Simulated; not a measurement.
## Rb: 5 runs along one coordinate

System: Rb (1 atom in the cell).
Method: DFT PBE, scalar-relativistic, plane waves, PAW, no spin polarisation.

The 5 runs differ only in the geometry, by a strain of the cell at fixed fractional positions. Against run 3, the strain is εxx = η and εyy = η. The structure derives from an entry of the Crystallography Open Database.

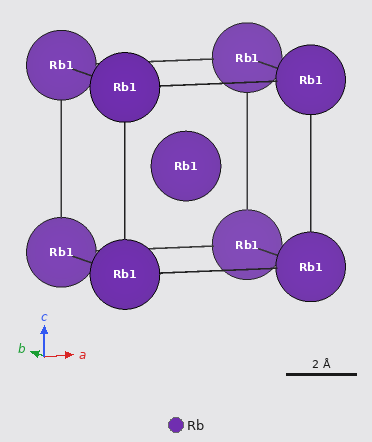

Figure 1. The structure of run 3 (spheres-only view of the cell 2 times as large as that of the calculation, set on its symmetry axes, seen slightly off an axis; atoms are numbered from 1 in the order of the input). An atom can appear more than once, as a periodic image.

**Input of run 3**
```yaml
crystal:
  lattice:
    - [-2.806, 2.806, 2.69376]
    - [2.806, -2.806, 2.69376]
    - [2.806, 2.806, -2.69376]
  atoms:
    - { symbol: Rb, position: [0.0, 0.0, 0.0] }
basis:
  ecutwfc: 420
kpoints:
  mp_grid: { grid: [12, 12, 12] }
hamiltonian:
  xc: pbe
scf:
  occupations: { method: gaussian, width: 0.15 }
output:
  forces: true
  stress: true
  eigenvalues: true
```

Command:
```bash
dft run input.yaml --threads 1 --pin off --max-ram 2560MiB --backend cpu --events-out ev --progress --plain --runs-dir out
```

Run 4 differs from it as follows:
```diff
-    - [-2.806, 2.806, 2.69376]
-    - [2.806, -2.806, 2.69376]
-    - [2.806, 2.806, -2.69376]
+    - [-2.91824, 2.91824, 2.69376]
+    - [2.91824, -2.91824, 2.69376]
+    - [2.91824, 2.91824, -2.69376]
```

**Results, with one run withheld**

| run | strain parameter η (%) | free energy per atom, from the lowest run given (meV) | pressure (GPa) |
| --- | --- | --- | --- |
| 1 | −8.0000 | 47.71 | 1.04 |
| 2 | −4.0000 | 16.10 | 0.57 |
| 3 | 0.0000 | 0.00 | 0.23 |
| 4 | 4.0000 | ? | ? |
| 5 | 8.0000 | 1.86 | −0.19 |

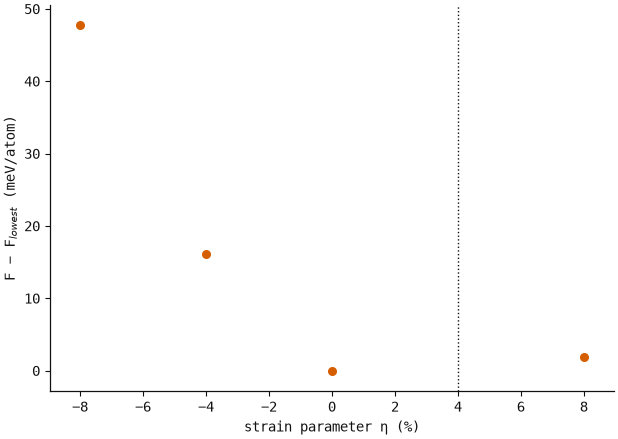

Figure 2. Free energy per atom of the runs given; the dotted line marks run 4.

Fit the runs given and predict run 4.

A quadratic polynomial in the coordinate, fitted to the 4 runs given, misses them by at most 0.91 meV per atom. With x = η + 1.0000, it reads F = 2.5532 − 3.6295 x + 0.39612 x² (meV per atom). At run 4 it gives −5.69 meV per atom, and the run itself gives −3.89. The fit has its minimum at η = 3.5813 %. The fit misses that run by 1.80 meV per atom.

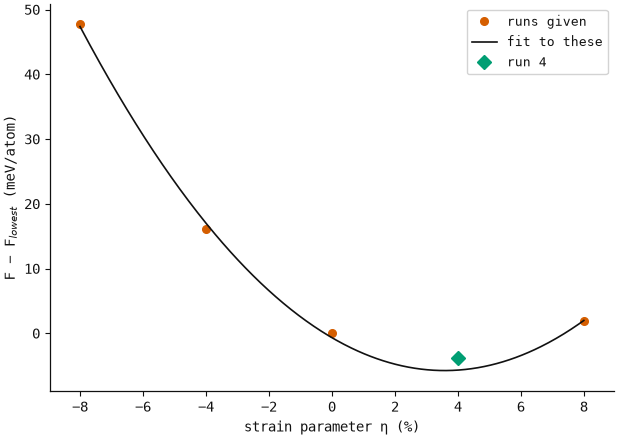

Figure 3. The fit and the withheld run.

**Output, shortened to warnings, some set-up lines, iterations and results (run 4)**
```
Basis set: ecut = 420 eV, 1817 PW (Γ), exchange–correlation on 72×72×72 points (8 copies of the dense FFT grid, shifted against one another)
Symmetry: 16 space group operations
k-points: 163 of 1728
Initial density: superposition of atomic densities (neutral atoms: chi_scale 0, normalization atom), corrected by the library's trained network
[...]
SCF iter   1: F=—  HF=-3267.352872 eV  |F-HF|=—  |Δ(HF+E_count)|=         —  Δρ=1.47e-4  dr2=1.96e-5  ethr=1.77e-3  ⟨swp⟩=7.5  Hψ=12265  notcnv=0
SCF iter   2: F=—  HF=-3267.353523 eV  |F-HF|=—  |Δ(HF+E_count)|=   6.51e-4  Δρ=9.51e-5  dr2=9.68e-6  ethr=2.18e-7  ⟨swp⟩=3.2  Hψ=4189  notcnv=0
SCF iter   3: F=—  HF=-3267.353526 eV  |F-HF|=—  |Δ(HF+E_count)|=   2.54e-6  Δρ=3.94e-5  dr2=3.17e-6  ethr=1.08e-7  ⟨swp⟩=2.0  Hψ=1758  notcnv=0
SCF iter   4: F=—  HF=-3267.353527 eV  |F-HF|=—  |Δ(HF+E_count)|=   1.77e-6  Δρ=1.23e-5  dr2=3.90e-7  ethr=3.52e-8  ⟨swp⟩=1.9  Hψ=1706  notcnv=0
SCF iter   5: F=-3267.353528 eV  HF=-3267.353528 eV  |F-HF|=2.98e-8  |Δ(HF+E_count)|=   1.34e-7  Δρ=3.48e-6  dr2=2.31e-8  ethr=4.33e-9  ⟨swp⟩=1.7  Hψ=1599  notcnv=0
SCF iter   6: F=-3267.353528 eV  HF=-3267.353528 eV  |F-HF|=2.01e-9  |Δ(HF+E_count)|=   3.16e-8  Δρ=1.43e-6  dr2=2.63e-9  ethr=2.56e-10  ⟨swp⟩=3.9  Hψ=6938  notcnv=0
SCF 1 converged in 6 iterations: F = -3267.353528 eV  dr2 = 2.63e-9
SCF converged after 6 iterations
Free energy (F): -3267.353528 eV
Harris-Foulkes:  -3267.353528 eV  (|F-HF|=2.01e-9)
Internal energy: -3267.342897 eV  (E = F + TS)
E sigma→0 (E₀):  -3267.348213 eV
Entropy (-TS):   -0.010630 eV (-10.630 meV/atom)
Fermi energy:    1.904989 eV
--- Per-component energies (eV) ---
  E_band       = -119.286495
  E_kinetic    = 190.731411
  E_local      = -710.490045  (includes V_loc(G=0)·N_el)
  E_nonlocal   = 173.574773
  E_hartree    = 199.503448
  E_xc         = -129.240007
  E_vxc        = -135.137637  (∫ρ·V_xc dr)
  E_paw        = -2618.018473  (= ΣΔE_a)
  E_vpaw       = -36.972299  (= ΣTr[D̂ρ^β])
  E_aug_tail   = -0.000001  (compensation charges beyond the density's cutoff)
  E_ewald      = -373.404004
  E_smearing   = -0.010630  (= −TS)
  E_closure    = 0.000000  (closes the sum)
  Σ components = -3267.353528   (vs F -3267.353528, Δ=0.00e0)
--- Forces (eV/Å), atoms counted from 1 ---
  atom   1  Rb     0.00000000     0.00000000     0.00000000
  max |Σ_I F_I| component: 2.47e-32 eV/Å
--- Stress (GPa, compression-positive) ---
       -0.029785      -0.000000      -0.000000
       -0.000000      -0.029785      -0.000000
       -0.000000      -0.000000       0.015176
  P = ⅓ Tr σ = -0.0148 GPa (-0.148 kbar)
```

Run times: 5 timed runs behind this (PBE single point) took 2.8 to 7.7 s of wall time each (median 6.8 s), on one thread of Arm Neoverse V1. The hosts were shared, and the program was a development build.
